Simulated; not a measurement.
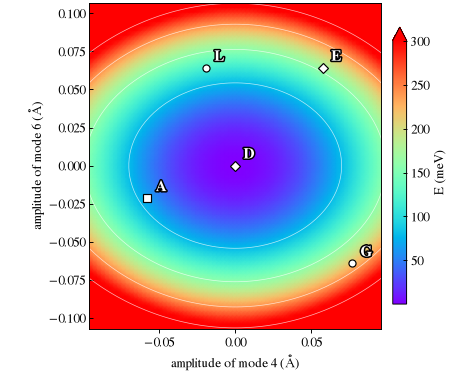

Ir (Fm-3m, No. 225; 2 atoms in the cell). The energy is mapped over two normal modes frozen in (zone-centre modes of the 2-atom cell of this scan, which folds in the wave vector (0, 1/2, 1/2) of the primitive cell). First axis: amplitude of mode 4 (152 cm⁻¹), largest displacement. Second axis: amplitude of mode 6 (193 cm⁻¹), largest displacement. Nothing is relaxed (the cell and all other modes fixed). The scan uses an 11 × 11 grid; 36 points were computed and 85 follow by symmetry. Points are written as (first, second). All energies are given in meV per cell relative to the lowest grid point. All numbers below come from an electronic-structure code, DFT LDA, scalar-relativistic, plane waves, PAW. Settings: cutoff 420 eV, k-mesh 16×16×12 in the order of the run's cell vectors, gaussian smearing 0.15 eV, no spin polarisation.

Drawn: a smooth colour map with a few white contour lines, one colour for all values above the top of the scale, lettered points. Between grid points the surface is interpolated.

**Is D the lowest point of the computed grid?**

Yes. D, at (0.000 Å, 0.000 Å), has the lowest energy of the grid.

**Rank the lettered points by energy, lowest first.**

D (0 meV), A (67 meV), L (119 meV), E (171 meV), G (217 meV).

**What kind of point is each of A, D, E, G, L: minimum, saddle, maximum or slope?**

A: on a slope; D: minimum; E: on a slope; G: on a slope; L: on a slope. (In these two coordinates alone; a stationary point may lie a little off the grid point.)

PAW datasets: the set soft_1.

The run behind this (2 atoms in its input) took 13 min of wall time on 2 threads of Arm Neoverse N1. The command was `dft run input.yaml --threads 2 --pin off --max-ram 4096MiB --backend cpu --events-out ev --progress --plain --runs-dir out`. The host was shared, and the program was a development build.
